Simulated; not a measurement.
# SiO2 (I4/mmm): notebook

The runs below take SiO2 through single point, with PBE.

Program: an electronic-structure code. These are calculated values, not measurements. Logs are shortened: lines on timing, memory, paths and dates and some standing lists are left out, and cuts for length are marked.

### Step 1. Starting point

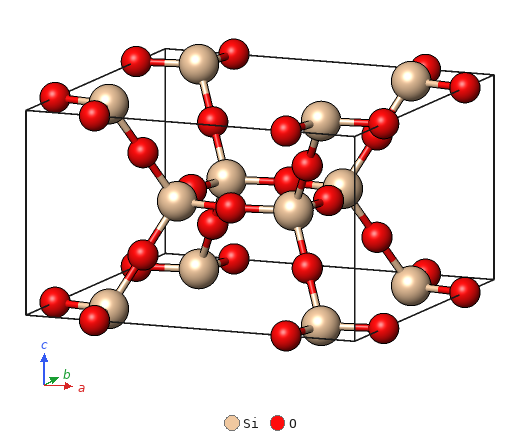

The structure, seen slightly off an axis (silicon light orange, oxygen red).

The cell comes from a database or a generator and needn't be the stable form of this composition.

### Step 2. Single point, PBE

input.yaml reads:

```yaml
crystal:
  lattice:
    - [-4.47204052, 4.47204052, 2.61177035]
    - [4.47204052, -4.47204052, 2.61177035]
    - [4.47204052, 4.47204052, -2.61177035]
  atoms:
    - { symbol: Si, position: [0.82311142, 0.82311142, 0.64622284] }
    - { symbol: Si, position: [0.17688858, 0.82311142, 0.0] }
    - { symbol: Si, position: [0.82311142, 0.17688858, 0.0] }
    - { symbol: Si, position: [0.17688858, 0.17688858, 0.35377716] }
    - { symbol: O, position: [0.0, 0.79145134, 0.79145134] }
    - { symbol: O, position: [0.20854866, 0.0, 0.20854866] }
    - { symbol: O, position: [0.79145134, 0.0, 0.79145134] }
    - { symbol: O, position: [0.0, 0.20854866, 0.20854866] }
    - { symbol: O, position: [0.0, 0.0, 0.5] }
    - { symbol: O, position: [0.5, 0.0, 0.0] }
    - { symbol: O, position: [0.0, 0.5, 0.0] }
    - { symbol: O, position: [0.5, 0.5, 0.5] }
hamiltonian:
  xc: pbe
  pseudopotentials: { kind: paw }
kpoints:
  mp_grid: { grid: [6, 6, 6] }
scf:
  occupations: { method: fermi_dirac, width: 0.05 }
basis:
  ecutwfc: "500 eV"
output:
  forces: true
  stress: true
  eigenvalues: true
```

Potentials or basis: built-in PAW.

The run is started by

```console
dft run input.yaml --threads 4 --pin off --max-ram 11264MiB --backend cpu --events-out ev --progress --plain --runs-dir out
```

Output:

```text
Warning: RAYON_NUM_THREADS=4 ignored (pool sized by the plan → 4); use --threads N
Engine: dft, aarch64-unknown-linux-gnu
Pseudopotentials: kind: paw
Pseudopotential: Si, paw, valence charge 4, recommended cutoff 420 eV (normal), Si.paw
Pseudopotential: O, paw, valence charge 6, recommended cutoff 420 eV (normal), O.paw
Functional definition: PBE
  parameter kappa = 0.804
  parameter beta = 0.06672455060314922
  exchange = pbe_x(kappa = kappa, mu = beta*pi^2/3)
  correlation = pbe_c(beta = beta)
Crystal: 12 atoms, lattice volume = 208.933 Å³
Basis set: ecut = 500 eV, 5301 PW (Γ), exchange–correlation on 100×100×100 points (8 copies of the dense FFT grid, shifted against one another)
Bands: 44, of which v1, the nominal top of the filled ones, is band 32 counted from 1 (31 counted from 0)
Symmetry: 16 space group operations
Space group: I4/mmm (ITA 139), of the structure as read, at distance tolerance 5.9e-5 Å
k-points: 30 of 216
Non-local potential: Si, projectors of the file, l = 0: 2, l = 1: 2, l = 2: 2
Non-local potential: O, projectors of the file, l = 0: 2, l = 1: 2, l = 2: 1
PAW form: soft (Blöchl's): semilocal exchange-correlation on the pseudo side does not see the compensation charge
PAW one-centre angular grid: Si, 110 points (default); XC on 64 Gauss nodes
PAW one-centre angular grid: O, 110 points (default); XC on 64 Gauss nodes
Initial density: superposition of atomic densities (neutral atoms: chi_scale 0, normalization atom), corrected by the library's trained network
Initial wavefunctions: pseudopotential atomic-orbital guess
Functional: x = pbe(κ = 0.804, μ = 0.2195149727645171), c = pbe(β = 0.06672455060314922)
SCF iter   1: F=—  HF=-7096.238696 eV  |F-HF|=—  |Δ(HF+E_count)|=         —  Δρ=1.63e-3  dr2=3.48e-3  ethr=1.77e-3  ⟨swp⟩=7.2  Hψ=7117  notcnv=0  defer=23
preconditioner: auto → Resta (q_TF=auto, 2.240 Å⁻¹)  ε∞=2.6  [insulator: Δε(μ)=5.423 eV  Ē_g=16.473 eV  σ=0.050 eV  W_gap=1.00  n_scr=44 (ndim 8)  ℏωp=20.6 eV  f_vac=0.342  D(μ)=0.00/eV (n_scr^D=0)  ε∞_Penn≈2.6]
SCF iter   2: F=—  HF=-7096.240306 eV  |F-HF|=—  |Δ(HF+E_count)|=   1.61e-3  Δρ=6.76e-4  dr2=2.67e-4  ethr=5.44e-6  ⟨swp⟩=2.0  Hψ=2455  notcnv=0  defer=132
SCF iter   3: F=—  HF=-7096.240700 eV  |F-HF|=—  |Δ(HF+E_count)|=   3.94e-4  Δρ=3.08e-4  dr2=8.84e-5  ethr=4.17e-7  ⟨swp⟩=2.1  Hψ=1995  notcnv=0  defer=58
automatic band count: iteration 3 solves 41 bands in place of 44: the levels show a gap, and the empty bands left out lie too high to hold charge; the band table lists the bands solved (type scf.n_extra_bands for more)
SCF iter   4: F=—  HF=-7096.241023 eV  |F-HF|=—  |Δ(HF+E_count)|=   3.23e-4  Δρ=3.05e-5  dr2=3.02e-6  ethr=1.38e-7  ⟨swp⟩=2.0  Hψ=2017  notcnv=0  defer=58
SCF iter   5: F=—  HF=-7096.241019 eV  |F-HF|=—  |Δ(HF+E_count)|=   4.09e-6  Δρ=1.39e-5  dr2=4.03e-7  ethr=4.72e-9  ⟨swp⟩=2.2  Hψ=1858  notcnv=0  defer=58
SCF iter   6: F=—  HF=-7096.241018 eV  |F-HF|=—  |Δ(HF+E_count)|=   3.89e-7  Δρ=1.06e-5  dr2=1.67e-7  ethr=1.56e-10  ⟨swp⟩=10.9  Hψ=6542  notcnv=0
SCF iter   7: F=-7096.241018 eV  HF=-7096.241018 eV  |F-HF|=1.25e-9  |Δ(HF+E_count)|=   5.00e-8  Δρ=2.44e-6  dr2=8.44e-9  ethr=1.56e-10  ⟨swp⟩=5.9  Hψ=5084  notcnv=0
SCF 1 converged in 7 iterations: F = -7096.241018 eV  dr2 = 8.44e-9
SCF converged after 7 iterations
Free energy (F): -7096.241018 eV
Harris-Foulkes:  -7096.241018 eV  (|F-HF|=1.25e-9)
Internal energy: -7096.241018 eV  (E = F + TS)
E sigma→0 (E₀):  -7096.241018 eV
Fermi energy:    2.785474 eV
--- Per-component energies (eV) ---
  E_band       = -452.524519
  E_kinetic    = 1612.388709
  E_local      = -5496.591205  (includes V_loc(G=0)·N_el)
  E_nonlocal   = 482.579504
  E_hartree    = 2102.542558
  E_xc         = -816.292246
  E_vxc        = -947.378459  (∫ρ·V_xc dr)
  E_paw        = -3327.049500  (= ΣΔE_a)
  E_vpaw       = -308.613134  (= ΣTr[D̂ρ^β])
  E_aug_tail   = 0.008668  (compensation charges beyond the density's cutoff)
  E_ewald      = -1653.827506
  E_smearing   = -0.000000  (= −TS)
  E_closure    = -0.000000  (closes the sum)
  Σ components = -7096.241018   (vs F -7096.241018, Δ=0.00e0)
--- Forces (eV/Å), atoms counted from 1 ---
  atom   1  Si     0.03197875     0.03197875     0.00000000
  atom   2  Si     0.03197875    -0.03197875    -0.00000000
  atom   3  Si    -0.03197875     0.03197875     0.00000000
  atom   4  Si    -0.03197875    -0.03197875     0.00000000
  atom   5  O     -0.21626672     0.00000000    -0.00000000
  atom   6  O     -0.00000000     0.21626672     0.00000000
  atom   7  O     -0.00000000    -0.21626672     0.00000000
  atom   8  O      0.21626672     0.00000000     0.00000000
  atom   9  O      0.00000000     0.00000000     0.00000000
  atom  10  O      0.00000000    -0.00000000     0.00000000
  atom  11  O      0.00000000    -0.00000000     0.00000000
  atom  12  O      0.00000000     0.00000000    -0.00000000
  max |Σ_I F_I| component: 2.78e-17 eV/Å
--- Stress (GPa, compression-positive) ---
        3.595971       0.000000       0.000000
        0.000000       3.595971      -0.000000
        0.000000       0.000000       3.817422
  P = ⅓ Tr σ = 3.6698 GPa (36.698 kbar)
--- Band table (eV; the first three rows and the last of 30) ---
  k-point 0: bands = ["-19.4933", "-18.6311", "-18.0814", "-18.0814", "-17.4865", "-17.4547", "-17.4547", "-17.4340", "-8.9930", "-8.9930", "-7.4345", "-5.9999", "-5.8165", "-5.8165", "-5.4800", "-5.4355", "-3.3387", "-2.7867", "-2.7867", "-2.6262", "-2.1231", "-2.0715", "-2.0715", "-1.9774", "-1.9774", "-1.4222", "-1.3870", "-1.3870", "-0.8363", "-0.6865", "-0.0376", "-0.0296", "5.4338", "8.3512", "8.5918", "8.8761", "9.1995", "9.5458", "9.5458", "10.2765", "10.2765"]
  k-point 1: bands = ["-19.4584", "-18.7367", "-18.0794", "-18.0121", "-17.4788", "-17.4547", "-17.4547", "-17.4368", "-9.0934", "-8.9841", "-7.2752", "-5.9676", "-5.8606", "-5.8031", "-5.5173", "-5.4706", "-3.3316", "-2.7478", "-2.7466", "-2.6123", "-2.1836", "-2.1501", "-2.1154", "-2.0743", "-1.9247", "-1.4923", "-1.4095", "-1.2750", "-0.6916", "-0.6365", "-0.1015", "-0.0715", "5.6014", "8.1852", "8.5490", "8.9528", "9.1102", "9.5770", "9.6565", "10.1209", "10.1815"]
  k-point 2: bands = ["-19.3604", "-18.9373", "-18.0752", "-17.9145", "-17.4607", "-17.4548", "-17.4547", "-17.4423", "-9.2599", "-8.9661", "-6.9600", "-5.9786", "-5.8777", "-5.7632", "-5.6169", "-5.5534", "-3.3073", "-2.6545", "-2.6388", "-2.5758", "-2.3307", "-2.2580", "-2.2426", "-2.2205", "-1.8661", "-1.6112", "-1.4562", "-0.9877", "-0.5096", "-0.4817", "-0.2944", "-0.1663", "6.0621", "7.5516", "8.6212", "8.9722", "9.2534", "9.6899", "9.8032", "9.8564", "10.0305"]
  k-point 29: bands = ["-19.0722", "-19.0722", "-18.6581", "-17.4660", "-17.4570", "-17.4436", "-17.4429", "-17.4429", "-10.0489", "-7.9124", "-6.5703", "-6.5703", "-5.9433", "-5.7412", "-5.7412", "-5.4374", "-3.3500", "-3.0092", "-2.6983", "-2.5399", "-2.3736", "-2.3736", "-2.2826", "-1.8060", "-1.8060", "-1.5813", "-1.4500", "-1.0302", "-1.0302", "-0.1916", "-0.0239", "-0.0239", "7.6168", "7.6395", "7.6395", "8.0085", "8.7092", "8.7092", "9.2226", "9.8791", "9.8791"]
```

It took 6 s on 4 threads of Arm Neoverse V1, shared host; peak memory 0.77 GiB.

What came out:

```
Free energy            : -7096.2410 eV
Pressure               : 3.7 GPa
Largest force          : 0.216 eV/Å
Band gap on the k mesh : 5.46 eV, indirect (least direct gap 5.46 eV)
```

Forces in eV/Å, atoms in the order of the input:
```
Si   0.032  0.032  0.000
Si   0.032 -0.032  0.000
Si  -0.032  0.032  0.000
Si  -0.032 -0.032  0.000
O   -0.216  0.000  0.000
O    0.000  0.216  0.000
O    0.000 -0.216  0.000
O    0.216  0.000  0.000
O    0.000  0.000  0.000
O    0.000  0.000  0.000
O    0.000  0.000  0.000
O    0.000  0.000  0.000
```

### Step 3. Single point, PBE

Changes to input.yaml since step 2:

```diff
@@ -22,7 +22,5 @@
 kpoints:
-  mp_grid: { grid: [6, 6, 6] }
+  mp_grid: { grid: [8, 8, 8] }
 scf:
   occupations: { method: fermi_dirac, width: 0.05 }
-basis:
-  ecutwfc: "500 eV"
 output:
```

Potentials or basis: built-in PAW.

The run is started by

```console
dft run input.yaml --threads 4 --pin off --max-ram 11264MiB --backend cpu --events-out ev --progress --plain --runs-dir out
```

Run time: 7.4 s. Hardware: 4 threads of Arm Neoverse V1, shared host; peak memory 0.79 GiB.

The run converged. Its results:

| Quantity | Value |
| --- | --- |
| Free energy | -7096.2010 eV |
| Pressure | 3.7 GPa |
| Largest force | 0.216 eV/Å |
| Band gap on the k mesh | 5.46 eV, indirect (least direct gap 5.46 eV) |

Forces on the atoms (eV/Å):
```
Si   0.032  0.032  0.000
Si   0.032 -0.032  0.000
Si  -0.032  0.032  0.000
Si  -0.032 -0.032  0.000
O   -0.216  0.000  0.000
O    0.000  0.216  0.000
O    0.000 -0.216  0.000
O    0.216  0.000  0.000
O    0.000  0.000  0.000
O    0.000  0.000  0.000
O    0.000  0.000  0.000
O    0.000  0.000  0.000
```

Stress tensor (GPa, compression positive):
```
3.58 0.00 0.00
0.00 3.58 0.00
0.00 0.00 3.80
```

Levels at points of the mesh, in eV from the valence-band top:
| k point | band 30 | band 31 | band 32 | band 33 | band 34 | band 35 |
| --- | --- | --- | --- | --- | --- | --- |
| (0.00, 0.00, 0.00) | -0.66 | -0.01 | -0.01 | 5.46 | 8.37 | 8.62 |
| (0.00, 0.00, -0.50) | -0.37 | -0.37 | -0.24 | 6.61 | 6.96 | 8.70 |
| (0.00, -0.50, 0.00) | -0.77 | -0.59 | -0.24 | 7.68 | 7.76 | 8.66 |
| (-0.50, -0.50, -0.50) | -0.17 | 0.00 | 0.00 | 7.64 | 7.66 | 7.66 |

Caveat: the pressure holds a Pulay correction of +0.4 GPa for the finite cutoff. A k mesh can miss the band edges.
